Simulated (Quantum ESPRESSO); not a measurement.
# Cu: 7 runs along one coordinate

System: Cu (Fm-3m, 1 atom in the cell).
Method: Kohn-Sham DFT of a periodic cell, PBE, SSSP 1.3 efficiency PBE, no spin polarisation (Quantum ESPRESSO 7.5).

The 7 runs differ only in the geometry, by an even scaling of the cell at fixed fractional positions. The structure derives from an entry of the Crystallography Open Database.

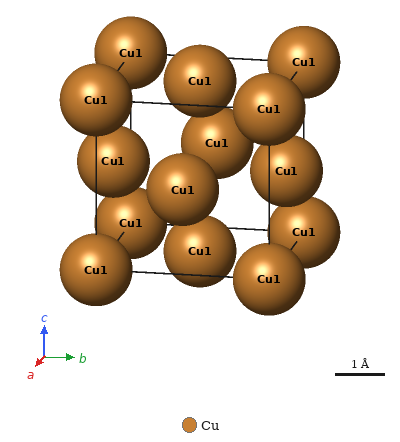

Figure 1. The structure of run 4 (spheres-only view of the cell 4 times as large as that of the calculation, set on its symmetry axes, seen slightly off an axis; atoms are numbered from 1 in the order of the input).

### Input of run 4
```
&CONTROL
  calculation = 'scf'
  prefix = 'pwscf'
  outdir = './tmp'
  pseudo_dir = './pseudo'
  tprnfor = .true.
  tstress = .true.
  disk_io = 'nowf'
/
&SYSTEM
  ibrav = 0
  nat = 1
  ntyp = 1
  ecutwfc = 55
  ecutrho = 440
  nbnd = 11
  occupations = 'smearing'
  smearing = 'fd'
  degauss = 0.00367493
/
&ELECTRONS
  conv_thr = 2d-10
  electron_maxstep = 120
  mixing_beta = 0.5
/
ATOMIC_SPECIES
Cu    63.5460 Cu.paw.z_11.ld1.psl.v1.0.0-low.upf
CELL_PARAMETERS angstrom
   0.0000000000    1.8075000000    1.8075000000
   1.8075000000    0.0000000000    1.8075000000
   1.8075000000    1.8075000000    0.0000000000
ATOMIC_POSITIONS crystal
Cu     0.0000000000    0.0000000000    0.0000000000
K_POINTS automatic
13 13 13 0 0 0
```

Command:
```bash
OMP_NUM_THREADS=1 pw.x -in pw.in > pw.out
```

Lattice vectors (Å) and fractional positions of run 4:
```
   0.000000    1.807500    1.807500
   1.807500    0.000000    1.807500
   1.807500    1.807500    0.000000
Cu  0.000000  0.000000  0.000000
```

Run 6 differs from it as follows:
```diff
-   0.0000000000    1.8075000000    1.8075000000
-   1.8075000000    0.0000000000    1.8075000000
-   1.8075000000    1.8075000000    0.0000000000
+   0.0000000000    1.8312856224    1.8312856224
+   1.8312856224    0.0000000000    1.8312856224
+   1.8312856224    1.8312856224    0.0000000000
```

### Results, with one run withheld

```tsv
run	volume per atom (Å³)	free energy per atom, from the lowest run given (meV)	pressure (GPa)
1	11.102	30.89	12.07
2	11.338	15.30	8.02
3	11.574	5.38	4.42
4	11.810	0.48	1.22
5	12.047	0.00	−1.60
6	12.283	?	?
7	12.519	10.50	−6.35
```

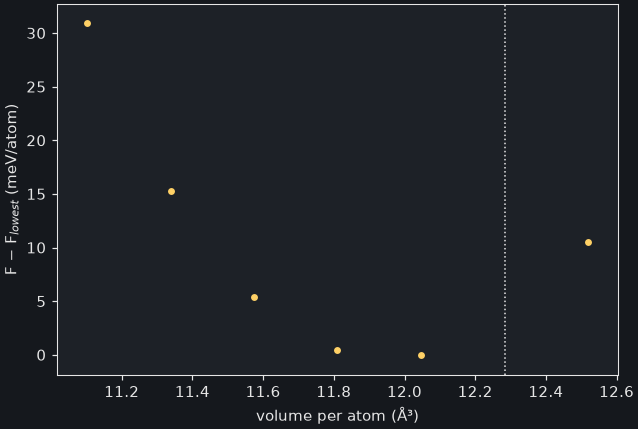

Figure 2. Free energy per atom of the runs given; the dotted line marks run 6.

What should run 6 give?

A cubic polynomial in V^(−2/3) (the Birch–Murnaghan form), fitted to the 6 runs given, misses them by at most 0.01 meV per atom. With x = V^(−2/3) − 0.19385 Å⁻², it reads F = 1.8503 + 1690.5 x + 3.328e+05 x² + 9.0984e+05 x³ (meV per atom). At run 6 it gives 3.51 meV per atom, and the run itself gives 3.50. The slope of the fit gives a pressure −dF/dV of −3.61 GPa there, and the run prints −4.12 GPa. The two needn't agree exactly: the fit is approximate, and the printed stress carries an error of its own. The fit has its minimum at 11.953 Å³ per atom, where V d²F/dV² gives 142 GPa: the bulk modulus at this level, since symmetry fixes the shape and the positions.

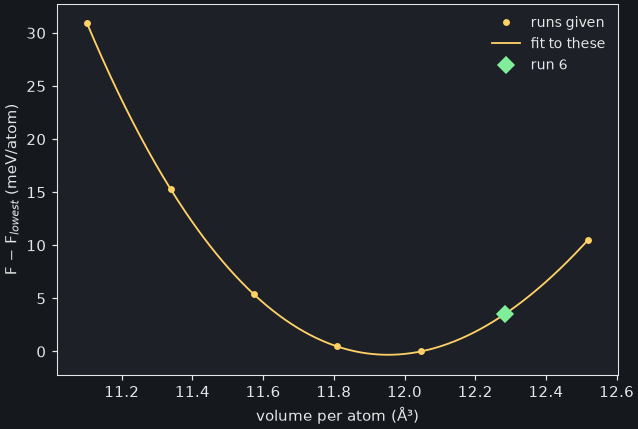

Figure 3. The fit and the withheld run.

### Some lines of the output (run 6)
```
[...]
     unit-cell volume          =      82.8886 (a.u.)^3
     number of k points=    84  Fermi-Dirac smearing, width (Ry)=  0.0037
     total energy              =    -213.07013185 Ry
     total energy              =    -213.08447909 Ry
     total energy              =    -213.09648094 Ry
     total energy              =    -213.09651756 Ry
     total energy              =    -213.09652481 Ry
     total energy              =    -213.09652486 Ry
     total energy              =    -213.09652488 Ry
     the Fermi energy is    12.1631 ev
!    total energy              =    -213.09652488 Ry
     The total energy is F=E-TS. E is the sum of the following terms:
     Computing stress (Cartesian axis) and pressure
          total   stress  (Ry/bohr**3)                   (kbar)     P=      -41.22
```

Cost: 7 timed runs behind this (PBE single point) needed 17 to 19 s of wall time each (median 18 s), on one thread of Arm Neoverse N1. The hosts were shared, so the times are rough.
